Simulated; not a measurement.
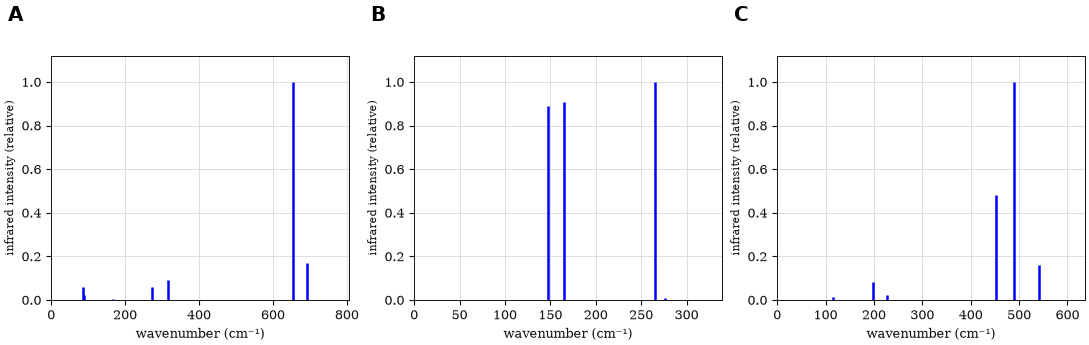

Each panel shows the infrared spectrum of the zone-centre phonons for one of these solids: KIO₃, R3m (No. 160), 17.2 Å³/atom; Mg₃As₂, P-3m1 (No. 164), 21.0 Å³/atom; SiS₂, I-42d (No. 122), 21.7 Å³/atom.

Method: perturbation theory at the zone centre of a relaxed insulator, optical modes (intensities summed over a level), dielectric tensors and Born charges, a negative frequency is imaginary, spin-unpolarised plane waves. Level: PBEsol.

Match the panels to the solids.

Answer. A is KIO₃ (strongest line at 655.0, highest clear line at 693.4 cm⁻¹); B is Mg₃As₂ (strongest line at 265.6, highest clear line at 265.6 cm⁻¹); C is SiS₂ (strongest line at 489.5, highest clear line at 540.9 cm⁻¹).

For KIO₃, limits of the calculation: response not fully shown to be converged on the k mesh.

For Mg₃As₂, limits of the calculation: response not fully shown to be converged on the k mesh.

Timing: 3 timed runs behind this (PBEsol phonon) took 1.8 to 15 min of wall time each, on 1 to 2 threads of AMD EPYC 7R13 (Zen 3). The hosts were shared with other jobs. The program was a development build.
